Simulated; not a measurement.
# Ga8N7 (cell with a defect): what the fields show

The calculation's input:

```
crystal:
  lattice:
    - [0.0, 0.0, 5.2431684095]
    - [3.2183708159, 5.5743817708, 0.0]
    - [-6.4367416318, -1.0e-10, 0.0]
  atoms:
    - { symbol: Ga, position: [0.5137825679, 0.1666666667, 0.3333333333], spin: 0.75 }
    - { symbol: Ga, position: [0.498387579, 0.1658024972, 0.8329012486] }
    - { symbol: Ga, position: [0.498387579, 0.6670987514, 0.3341975028] }
    - { symbol: Ga, position: [0.498387579, 0.6670987514, 0.8329012486] }
    - { symbol: Ga, position: [0.9942885904, 0.3297989752, 0.6595979505], spin: 0.75 }
    - { symbol: Ga, position: [0.9942885904, 0.3297989752, 0.1702010248], spin: 0.75 }
    - { symbol: Ga, position: [0.9994767709, 0.8333333333, 0.6666666667] }
    - { symbol: Ga, position: [0.9942885904, 0.8404020495, 0.1702010248], spin: 0.75 }
    - { symbol: "N", position: [0.8754750497, 0.1660741974, 0.8330370987] }
    - { symbol: "N", position: [0.8754750497, 0.6669629013, 0.3339258026] }
    - { symbol: "N", position: [0.8754750497, 0.6669629013, 0.8330370987] }
    - { symbol: "N", position: [0.3769406546, 0.3321396481, 0.6642792963] }
    - { symbol: "N", position: [0.3769406546, 0.3321396481, 0.1678603519] }
    - { symbol: "N", position: [0.3755999032, 0.8333333333, 0.6666666667] }
    - { symbol: "N", position: [0.3769406546, 0.8357207037, 0.1678603519] }
  host:
    lattice:
      - [3.2183708159, 0.0, 0.0]
      - [-1.609185408, 2.7871908854, 0.0]
      - [0.0, 0.0, 5.2431684095]
    atoms:
      - { symbol: Ga, position: [0.6666666667, 0.3333333333, 0.4991348631] }
      - { symbol: Ga, position: [0.3333333333, 0.6666666667, 0.9991348631] }
      - { symbol: "N", position: [0.6666666667, 0.3333333333, 0.8758651369] }
      - { symbol: "N", position: [0.3333333333, 0.6666666667, 0.3758651369] }
basis:
  ecutwfc: 420
  xc_grid: 2
kpoints:
  mp_grid: { grid: [3, 3, 3], shift: [0.0, 0.0, 0.0] }
hamiltonian:
  xc: pbe
scf:
  occupations: { method: gaussian, width: 0.01 }
output:
  forces: true
  stress: false
  eigenvalues: true
  populations: true
  charged_corrections:
    defect_position: [0.87586514, 0.16666667, 0.33333333]
    epsilon: [[10.4928, 0.0, 0.0], [0.0, 10.4928, 0.0], [0.0, 0.0, 11.6882]]
  write_density: true
  write_potential: true
  elf: true
  volumetric_format: npy
magnetization:
  spin_polarized: true
relax:
  adjacent_minimum: "off"
  f_tol: 0.025
  max_steps: 45
```

Launched as:

```sh
dft run input.yaml --threads 4 --pin off --max-ram 10240MiB --backend cpu --events-out ev --progress --plain --runs-dir out
```

The program warned that a starting moment wasn't kept; spin-polarised.

These are results of DFT PBE, scalar-relativistic, plane waves, PAW, not measurements.

Core electrons are frozen (PAW), and the valence fields are smoothed inside the atomic spheres.

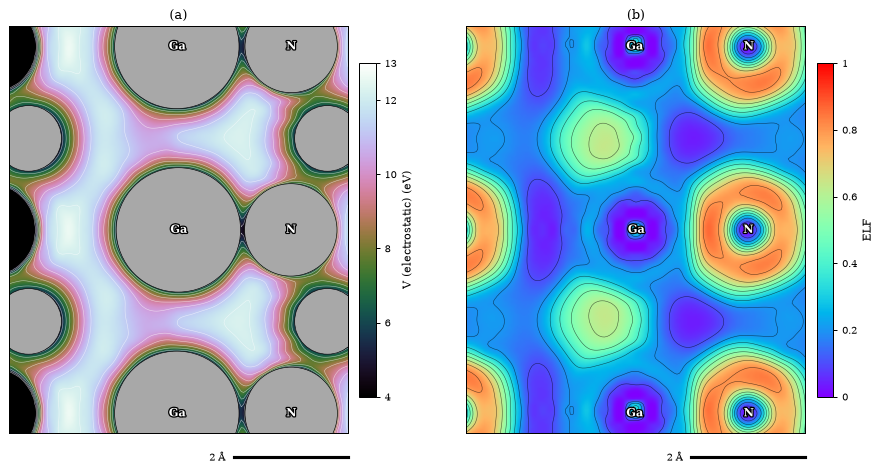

Figure 1. (a) electrostatic potential (local pseudopotential plus Hartree) felt by an electron; (b) electron localisation function on the (010) plane of the calculation cell. Grey discs cover the atomic cores in the potential map.

What does the map show?

Answer. Atoms in the plane: Ga and N. Atoms just off the plane (Ga, 0.9 Å away and N, 0.9 Å away) can leave unmarked features too. Ga–N (1.97 Å): the ELF peaks at about 0.85 in the valence shell of N, 0.7 Å from its nucleus, and is about 0.45 at the midpoint. Ga–N (2.01 Å): the ELF peaks at about 0.85 in the valence shell of N, 0.7 Å from its nucleus, and is about 0.45 at the midpoint. Outside the cores the potential energy rises away from the atoms and is highest about 1.4 Å from the nearest atoms; its zero is arbitrary.

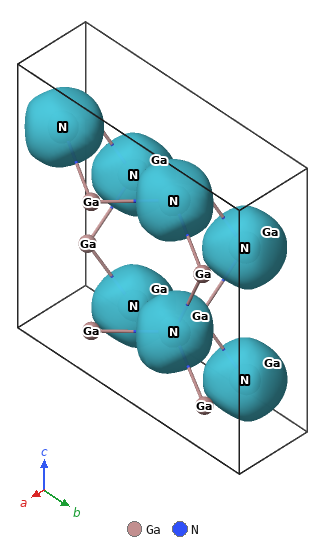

Figure 2. Isosurface of the electron localisation function at 0.6 (cyan), seen slightly off an axis. Only the valence region is drawn (cores and ρ < 0.01 e/Å³ removed). Sticks mark near contacts.

What do the ELF domains correspond to?

Answer. The surface consists of seven regions wrapped around N (the valence shell of each), counted in one cell of 15 atoms. Regions shared between cells count once. Along the contacts the grid gives the following. Ga–N (1.96 Å): the ELF peaks at about 0.85 in the valence shell of N, 0.7 Å from its nucleus, and is about 0.45 at the midpoint.

Does the calculation make it a metal, or give it a gap?

Answer. It has no gap at the Fermi level at this level of theory.

The PBE relaxation behind this (15 atoms in its input) took 5.8 s of wall time on 4 threads of AMD EPYC 9R45 (Zen 5), with a peak memory of 0.78 GiB. The machine was shared, and the program was a development build.
